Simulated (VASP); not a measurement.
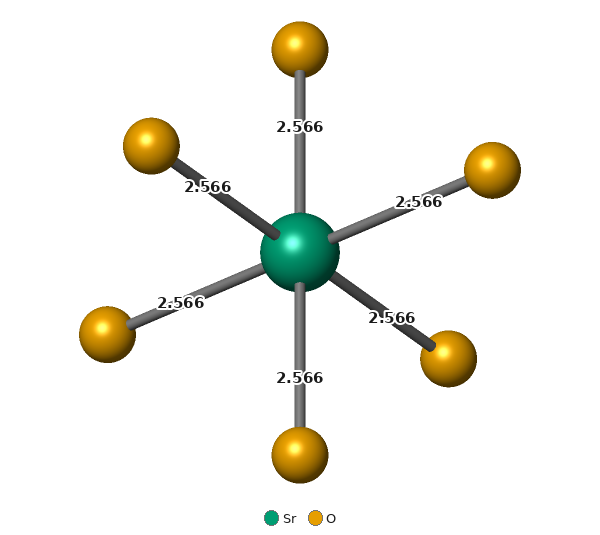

The surroundings of site Sr1 (at 0.500, 0.000, 0.000) in SrO (Fm-3m, No. 225), with bond lengths in Å.

Origin of the cell: an entry of the Crystallography Open Database, as set up for an electronic-structure calculation.

```
CELL_PARAMETERS angstrom
5.13260 0.00000 0.00000
0.00000 5.13260 0.00000
0.00000 0.00000 5.13260
ATOMIC_POSITIONS crystal
Sr 0.50000 0.00000 0.00000
O 0.00000 0.00000 0.00000
Sr 0.50000 0.50000 0.50000
O 0.00000 0.50000 0.50000
Sr 0.00000 0.00000 0.50000
O 0.50000 0.00000 0.50000
Sr 0.00000 0.50000 0.00000
O 0.50000 0.50000 0.00000
```

Bond valence s = exp((R0 − d)/b), R0 fitted to published crystal structures with b = 0.37 Å; R0 in Å: Sr2+–O 2.105.

**Calculate the bond-valence sum of Sr1 from the bonds drawn.**

6 × 0.288 = 1.73 v.u., against a formal valence of 2: underbonded (bonds long for this ion) by 0.27.

**And over the whole structure?**

```tsv
site	x, y, z	formal valence	bond-valence sum	difference
Sr1	0.500, 0.000, 0.000	+2	1.74	-0.26
O1	0.000, 0.000, 0.000	−2	1.74	-0.26
```

These sums include all anions within 5 Å. The global instability index (root mean square of the differences over all atoms) is 0.26 v.u.: above 0.2, which by the usual rule of thumb marks a strained structure, or a parameter that doesn't suit the bond. The cell was not relaxed for this table, and a volume that is off by a few per cent shifts all sums together.

The PBE single point behind this (2 atoms in its input) took 13 s of wall time on one MPI rank of Intel Xeon Platinum 8488C (Sapphire Rapids). Command: `mpirun -np 1 vasp_std > vasp.out`. The host was shared with other jobs.
